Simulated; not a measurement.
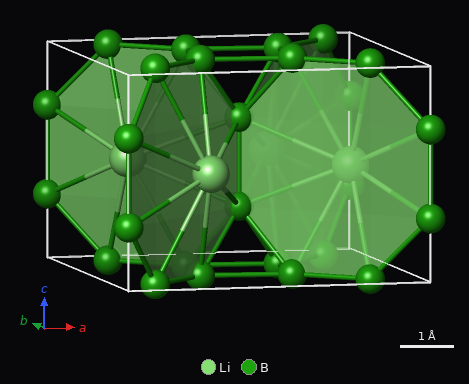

Polyhedral model, viewed slightly off an axis. The frame is the conventional unit cell; atoms at its boundary are shown with their periodic copies.

The composition is LiB$_{3}$.

Question: What is Li bonded to?

Answer: Eight B at about 2.3 Å.

Question: How do the bonded atoms link up through the crystal?

Answer: The bonds build a three-dimensional framework.

Starting structure: a structure listed in the Materials Project. Earlier steps of the study may have refined or changed the cell and positions. It was run through an electronic-structure code as a DFT input.

Cost: the PBE single point behind this (16 atoms in its input) took 3.5 s on one thread of Intel Xeon 6975P-C (Granite Rapids), with a peak memory of 0.42 GiB. The host was shared with other jobs. The program was a development build.
